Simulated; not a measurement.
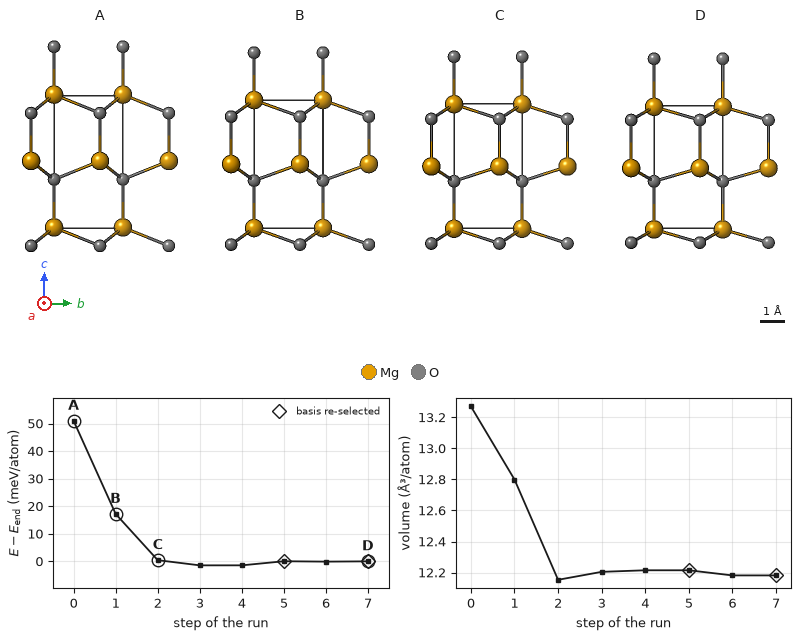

Frames of a relaxation of crystalline MgO (a generated structure, set up in P6_3mc), marked on the history of the run. Style: ball-and-stick. Shown: the cell of the calculation, along the a axis.

Case: Co → Mg on all its sites, cell and atoms relaxed.

The calculation used an electronic-structure code, DFT PBE, scalar-relativistic, plane waves, PAW. (plane-wave cutoff 420 eV; k-point mesh 12 × 12 × 4; occupations gaussian; smearing width 0.02 eV; no spin polarisation; cell and atoms relaxed; force threshold 0.01 eV/Å; at most 60 steps)

Question: What happens along the run?

Answer: The largest moves relative to the cell, 0.080 Å, are those of Mg and O atoms. Largest moves by element: Mg 0.080 Å, O 0.080 Å. The volume changes by −8.2 %, with a = b 3.323 → 3.314 Å (−0.3 %), c 5.549 → 5.122 Å (−7.7 %). Near-neighbour distances that change, for instance: Mg–O 2.069 → 1.992 Å, Mg–O 2.002 → 2.007 Å. Bond angles that change, for instance: O–Mg–O 111.9° → 106.1°, Mg–O–Mg 111.9° → 106.1°, O–Mg–O 106.9° → 112.6°. The space group stays P6_3mc (No. 186). The energy falls by 51.0 meV per atom in 5 accepted moves (7 points after the start). The largest force component goes from 0.54 to 0.0018 eV/Å. The pressure goes from −7.78 to 0.01 GPa. The SCF was repeated twice at an unchanged geometry on a basis and grid sized afresh for the cell, which shifted the energy by 1.5 meV per atom at most. The run took 38 s on 1 thread of Arm Neoverse V2, with other jobs on the host, peak memory 0.35 GiB. Energy changes below include the shifts from bases selected anew. From step 0 to 1: Mg and O atoms move most (0.03 Å), volume −3.5 %, energy −33.8 meV per atom. From step 1 to 2: Mg and O atoms move most (0.03 Å), volume −5.0 %, energy −16.8 meV per atom. From step 2 to 7: Mg and O atoms move most (0.03 Å), volume +0.2 %, energy −0.4 meV per atom.

```tsv
step	E − E(0), meV/atom	largest force component, eV/Å	pressure, GPa	volume, Å³/atom	note
0	0.00	0.5420	-7.78	13.271	
1	-33.78	0.4240	-4.45	12.800	
2	-50.54	0.1631	0.92	12.153	
3	-52.42	0.0000	0.13	12.205	
4	-52.41	0.0005	-0.01	12.215	
5	-50.93	0.0005	-0.26	12.215	same geometry, new basis
6	-51.07	0.0020	0.02	12.182	
7	-50.96	0.0018	0.01	12.182	same geometry, new basis
```
